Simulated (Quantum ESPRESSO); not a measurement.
## Electronic-structure run, with input and output: WS2 (part 3 of 3)

WS2 (P6₃/mmc, 6 atoms in the cell); Kohn-Sham DFT of a periodic cell, PBE, spin-orbit coupling, PseudoDojo 0.4 FR PBE standard, no spin polarisation (Quantum ESPRESSO 7.5); cutoff 1006.82 eV, 10×10×3 k-mesh, fermi-dirac of 0.05 eV. The structure derives from an entry of the Crystallography Open Database.

### Output, continued
```
          k = 0.2000 0.5774 0.0848 (  7944 PWs)   bands (ev):

   -63.1493 -63.1493 -63.1492 -63.1492 -34.6224 -34.6224 -34.6148 -34.6148
   -25.0117 -25.0117 -24.9790 -24.9790 -24.8443 -24.8443 -24.8387 -24.8387
    -1.9516  -1.9516  -1.7805  -1.7805  -1.6874  -1.6874  -1.6609  -1.6609
     4.6023   4.6023   4.7262   4.7262   5.0362   5.0362   5.0904   5.0904
     6.1504   6.1504   6.3441   6.3441   7.0370   7.0370   7.2006   7.2006
     7.4701   7.4701   7.6023   7.6023   8.3415   8.3415   8.5143   8.5143
    10.0964  10.0964  10.4559  10.4559  12.8896  12.8896  13.0544  13.0544
    13.8867  13.8867  14.1109  14.1109  14.4834  14.4834  14.6758  14.6758
    15.5257  15.5257  15.8790  15.8790  16.7033  16.7033  16.9067  16.9067

          k = 0.3000 0.5196 0.0000 (  7950 PWs)   bands (ev):

   -63.1487 -63.1487 -63.1487 -63.1487 -34.6249 -34.6249 -34.6159 -34.6159
   -25.0087 -25.0087 -24.9636 -24.9636 -24.8669 -24.8669 -24.8535 -24.8535
    -1.8914  -1.8914  -1.6835  -1.6835  -1.6584  -1.6584  -1.6169  -1.6169
     4.8406   4.8406   4.9748   4.9748   5.0115   5.0115   5.0985   5.0985
     6.1562   6.1562   6.3863   6.3863   6.6468   6.6468   6.8570   6.8570
     7.0917   7.0917   7.3831   7.3831   8.2974   8.2974   8.5304   8.5304
    10.2628  10.2628  10.6772  10.6772  12.5726  12.5726  12.6616  12.6616
    13.5360  13.5360  14.1652  14.1652  14.6339  14.6339  14.7673  14.7673
    15.8848  15.8848  16.3329  16.3329  17.0601  17.0601  17.2231  17.2231

          k = 0.3000 0.5196 0.0848 (  7932 PWs)   bands (ev):

   -63.1487 -63.1487 -63.1487 -63.1487 -34.6249 -34.6249 -34.6159 -34.6159
   -25.0087 -25.0087 -24.9636 -24.9636 -24.8669 -24.8669 -24.8535 -24.8535
    -1.8910  -1.8910  -1.6916  -1.6916  -1.6438  -1.6438  -1.6238  -1.6238
     4.8633   4.8633   4.9370   4.9370   5.0362   5.0362   5.1003   5.1003
     6.1596   6.1596   6.3515   6.3515   6.6148   6.6148   6.7069   6.7069
     7.3273   7.3273   7.4707   7.4707   8.2736   8.2736   8.4148   8.4148
    10.2726  10.2726  10.6614  10.6614  12.5789  12.5789  12.6589  12.6589
    13.7247  13.7247  14.0892  14.0892  14.4761  14.4761  14.7838  14.7838
    15.8885  15.8885  16.1927  16.1927  17.2937  17.2937  17.4188  17.4188

     the Fermi energy is    11.7614 ev

!    total energy              =    -392.64361133 Ry
     estimated scf accuracy    <          5.0E-10 Ry
     smearing contrib. (-TS)   =      -0.00000005 Ry
     internal energy E=F+TS    =    -392.64361128 Ry

     The total energy is F=E-TS. E is the sum of the following terms:
     one-electron contribution =    -173.26131251 Ry
     hartree contribution      =     106.94928224 Ry
     xc contribution           =     -92.03531347 Ry
     ewald contribution        =    -234.29626753 Ry

     convergence has been achieved in  11 iterations

     Forces acting on atoms (cartesian axes, Ry/au):

     atom    1 type  1   force =    -0.00000000   -0.00000000    0.00000000
     atom    2 type  1   force =    -0.00000000    0.00000000   -0.00000000
     atom    3 type  2   force =    -0.00000000   -0.00000000    0.00582926
     atom    4 type  2   force =     0.00000000    0.00000000    0.00582926
     atom    5 type  2   force =    -0.00000000   -0.00000000   -0.00582926
     atom    6 type  2   force =    -0.00000000   -0.00000000   -0.00582926

     Total force =     0.011659     Total SCF correction =     0.000071

     Computing stress (Cartesian axis) and pressure

          total   stress  (Ry/bohr**3)                   (kbar)     P=       23.95
   0.00012010  -0.00000000   0.00000000           17.67       -0.00        0.00
  -0.00000000   0.00012010   0.00000000           -0.00       17.67        0.00
   0.00000000   0.00000000   0.00024828            0.00        0.00       36.52

=------------------------------------------------------------------------------=
   JOB DONE.
=------------------------------------------------------------------------------=
```

### File pp_density.out
```
This program is part of the open-source Quantum ESPRESSO suite
     for quantum simulation of materials; please cite
         "P. Giannozzi et al., J. Phys.:Condens. Matter 21 395502 (2009);
         "P. Giannozzi et al., J. Phys.:Condens. Matter 29 465901 (2017);
         "P. Giannozzi et al., J. Chem. Phys. 152 154105 (2020);
          URL
     in publications or presentations arising from this work. More details at

     ./tmp/pwscf.save/

     IMPORTANT: XC functional enforced from input :
     Exchange-correlation= PBE
                           (   1   4   3   4   0   0   0)
     Any further DFT definition will be discarded
     Please, verify this is what you really want

     G-vector sticks info
     --------------------
     sticks:   dense  smooth     PW     G-vecs:    dense   smooth      PW
     Sum         745     745    211                63777    63777    9843

     Using Slab Decomposition

     Calling punch_plot, plot_num =   0
     Writing data to file  density.dat
     Reading data from file  density.dat

     Writing data to be plotted to file density.cube
     Plot Type: 3D                     Output format: Gaussian cube

=------------------------------------------------------------------------------=
   JOB DONE.
=------------------------------------------------------------------------------=
```

### File pp_potential.out
```
This program is part of the open-source Quantum ESPRESSO suite
     for quantum simulation of materials; please cite
         "P. Giannozzi et al., J. Phys.:Condens. Matter 21 395502 (2009);
         "P. Giannozzi et al., J. Phys.:Condens. Matter 29 465901 (2017);
         "P. Giannozzi et al., J. Chem. Phys. 152 154105 (2020);
          URL
     in publications or presentations arising from this work. More details at

     ./tmp/pwscf.save/

     IMPORTANT: XC functional enforced from input :
     Exchange-correlation= PBE
                           (   1   4   3   4   0   0   0)
     Any further DFT definition will be discarded
     Please, verify this is what you really want

     G-vector sticks info
     --------------------
     sticks:   dense  smooth     PW     G-vecs:    dense   smooth      PW
     Sum         745     745    211                63777    63777    9843

     Using Slab Decomposition

     Calling punch_plot, plot_num =  11
     Writing data to file  potential.dat
     Reading data from file  potential.dat

     Writing data to be plotted to file potential.cube
     Plot Type: 3D                     Output format: Gaussian cube

=------------------------------------------------------------------------------=
   JOB DONE.
=------------------------------------------------------------------------------=
```

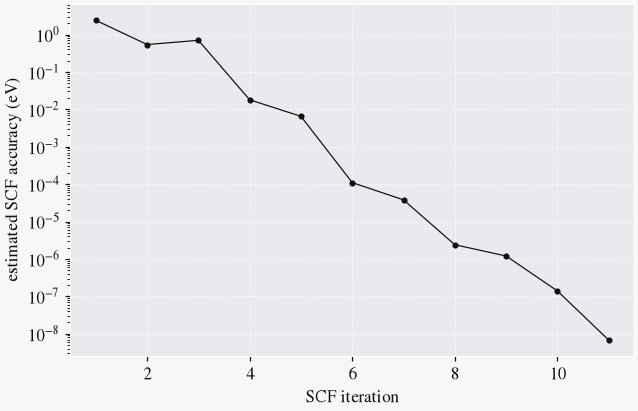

Figure 1. Convergence of the self-consistent field: estimated SCF accuracy against the iteration. The field takes 11 iterations in all.

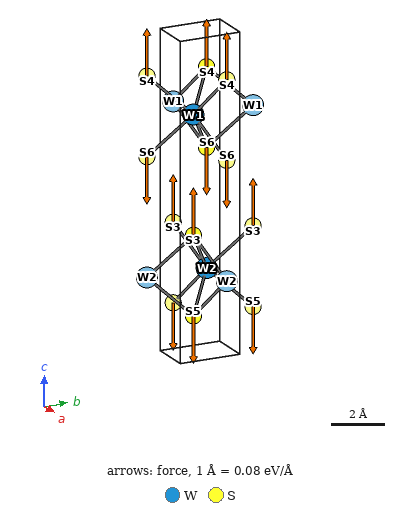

Figure 2. Forces on the atoms as orange arrows (ball-and-stick view of the cell of the calculation, seen slightly off an axis; neighbours outside the cell are drawn fainter; atoms are numbered from 1 in the order of the input). The largest act on all 4 S atoms (0.15 eV/Å). The geometry is not a stationary point of this energy.

The run was set up as follows.

### The input
```
&CONTROL
  calculation = 'scf'
  prefix = 'pwscf'
  outdir = './tmp'
  pseudo_dir = './pseudo'
  tprnfor = .true.
  tstress = .true.
  disk_io = 'low'
/
&SYSTEM
  ibrav = 0
  nat = 6
  ntyp = 2
  ecutwfc = 74
  nbnd = 72
  occupations = 'smearing'
  smearing = 'fd'
  degauss = 0.00367493
  noncolin = .true.
  lspinorb = .true.
/
&ELECTRONS
  conv_thr = 1.2d-09
  electron_maxstep = 120
  mixing_beta = 0.5
/
ATOMIC_SPECIES
W    183.8400 W.upf
S     32.0600 S.upf
CELL_PARAMETERS angstrom
   3.1800000000    0.0000000000    0.0000000000
  -1.5900000000    2.7539607840    0.0000000000
   0.0000000000    0.0000000000   12.5000000000
ATOMIC_POSITIONS angstrom
W      1.5900000002    0.9179869279    9.3750000000
W     -0.0000000002    1.8359738561    3.1250000000
S      1.5900000002    0.9179869279    4.6875000000
S     -0.0000000002    1.8359738561   10.9375000000
S      1.5900000002    0.9179869279    1.5625000000
S     -0.0000000002    1.8359738561    7.8125000000
K_POINTS automatic
10 10 3 0 0 0
```

### File pp_density.in
```
&INPUTPP
  prefix = 'pwscf'
  outdir = './tmp'
  filplot = 'density.dat'
  plot_num = 0
/
&PLOT
  nfile = 1
  filepp(1) = 'density.dat'
  iflag = 3
  output_format = 6
  fileout = 'density.cube'
/
```

### File pp_potential.in
```
&INPUTPP
  prefix = 'pwscf'
  outdir = './tmp'
  filplot = 'potential.dat'
  plot_num = 11
/
&PLOT
  nfile = 1
  filepp(1) = 'potential.dat'
  iflag = 3
  output_format = 6
  fileout = 'potential.cube'
/
```

### File bands.in
```
&CONTROL
  calculation = 'bands'
  prefix = 'pwscf'
  outdir = './tmp'
  pseudo_dir = './pseudo'
  disk_io = 'low'
  verbosity = 'high'
/
&SYSTEM
  ibrav = 0
  nat = 6
  ntyp = 2
  ecutwfc = 74
  nbnd = 72
  occupations = 'smearing'
  smearing = 'fd'
  degauss = 0.00367493
  noncolin = .true.
  lspinorb = .true.
/
&ELECTRONS
  conv_thr = 1d-08
  electron_maxstep = 120
  mixing_beta = 0.5
  diago_full_acc = .true.
/
ATOMIC_SPECIES
W    183.8400 W.upf
S     32.0600 S.upf
CELL_PARAMETERS angstrom
   3.1800000000    0.0000000000    0.0000000000
  -1.5900000000    2.7539607840    0.0000000000
   0.0000000000    0.0000000000   12.5000000000
ATOMIC_POSITIONS angstrom
W      1.5900000002    0.9179869279    9.3750000000
W     -0.0000000002    1.8359738561    3.1250000000
S      1.5900000002    0.9179869279    4.6875000000
S     -0.0000000002    1.8359738561   10.9375000000
S      1.5900000002    0.9179869279    1.5625000000
S     -0.0000000002    1.8359738561    7.8125000000
K_POINTS crystal
60
 0.0000000000  0.0000000000  0.0000000000 1
 0.0555555556  0.0000000000  0.0000000000 1
 0.1111111111  0.0000000000  0.0000000000 1
 0.1666666667  0.0000000000  0.0000000000 1
 0.2222222222  0.0000000000  0.0000000000 1
 0.2777777778  0.0000000000  0.0000000000 1
 0.3333333333  0.0000000000  0.0000000000 1
 0.3888888889  0.0000000000  0.0000000000 1
 0.4444444444  0.0000000000  0.0000000000 1
 0.5000000000  0.0000000000  0.0000000000 1
 0.4666666667  0.0666666667  0.0000000000 1
 0.4333333333  0.1333333333  0.0000000000 1
 0.4000000000  0.2000000000  0.0000000000 1
 0.3666666667  0.2666666667  0.0000000000 1
 0.3333333333  0.3333333333  0.0000000000 1
 0.3030303030  0.3030303030  0.0000000000 1
 0.2727272727  0.2727272727  0.0000000000 1
 0.2424242424  0.2424242424  0.0000000000 1
 0.2121212121  0.2121212121  0.0000000000 1
 0.1818181818  0.1818181818  0.0000000000 1
 0.1515151515  0.1515151515  0.0000000000 1
 0.1212121212  0.1212121212  0.0000000000 1
 0.0909090909  0.0909090909  0.0000000000 1
 0.0606060606  0.0606060606  0.0000000000 1
 0.0303030303  0.0303030303  0.0000000000 1
 0.0000000000  0.0000000000  0.0000000000 1
 0.0000000000  0.0000000000  0.5000000000 1
 0.0500000000  0.0000000000  0.5000000000 1
 0.1000000000  0.0000000000  0.5000000000 1
 0.1500000000  0.0000000000  0.5000000000 1
 0.2000000000  0.0000000000  0.5000000000 1
 0.2500000000  0.0000000000  0.5000000000 1
 0.3000000000  0.0000000000  0.5000000000 1
 0.3500000000  0.0000000000  0.5000000000 1
 0.4000000000  0.0000000000  0.5000000000 1
 0.4500000000  0.0000000000  0.5000000000 1
 0.5000000000  0.0000000000  0.5000000000 1
 0.4666666667  0.0666666667  0.5000000000 1
 0.4333333333  0.1333333333  0.5000000000 1
 0.4000000000  0.2000000000  0.5000000000 1
 0.3666666667  0.2666666667  0.5000000000 1
 0.3333333333  0.3333333333  0.5000000000 1
 0.3076923077  0.3076923077  0.5000000000 1
 0.2820512821  0.2820512821  0.5000000000 1
 0.2564102564  0.2564102564  0.5000000000 1
 0.2307692308  0.2307692308  0.5000000000 1
 0.2051282051  0.2051282051  0.5000000000 1
 0.1794871795  0.1794871795  0.5000000000 1
 0.1538461538  0.1538461538  0.5000000000 1
 0.1282051282  0.1282051282  0.5000000000 1
 0.1025641026  0.1025641026  0.5000000000 1
 0.0769230769  0.0769230769  0.5000000000 1
 0.0512820513  0.0512820513  0.5000000000 1
 0.0256410256  0.0256410256  0.5000000000 1
 0.0000000000  0.0000000000  0.5000000000 1
 0.5000000000  0.0000000000  0.5000000000 1
 0.5000000000  0.0000000000  0.0000000000 1
 0.3333333333  0.3333333333  0.0000000000 1
 0.3333333333  0.3333333333  0.2500000000 1
 0.3333333333  0.3333333333  0.5000000000 1
```

Command:
```bash
OMP_NUM_THREADS=1 mpirun -n 2 pw.x -nk 2 -in pw.in > pw.out
OMP_NUM_THREADS=1 mpirun -n 1 pp.x -in pp_density.in > pp_density.out
OMP_NUM_THREADS=1 mpirun -n 1 pp.x -in pp_potential.in > pp_potential.out
OMP_NUM_THREADS=1 mpirun -n 2 pw.x -nk 2 -in bands.in > bands.out
```

### Summary

```csv
quantity,value
outcome,converged
space group (tolerance 0.01 Å),P6₃/mmc (194)
electrons treated,52
free energy,−5342.1885 eV
Fermi energy,11.761 eV
gap on the k-point mesh,1.07 eV
gap on the band path,1.00 eV
pressure,2.40 GPa
largest force (length of the vector),0.150 eV/Å
hardware,"2 threads of Arm Neoverse V1, 24 GiB of memory available, shared host"
wall time,26 min (CPU time 51 min)
peak memory,1.4 GiB
```
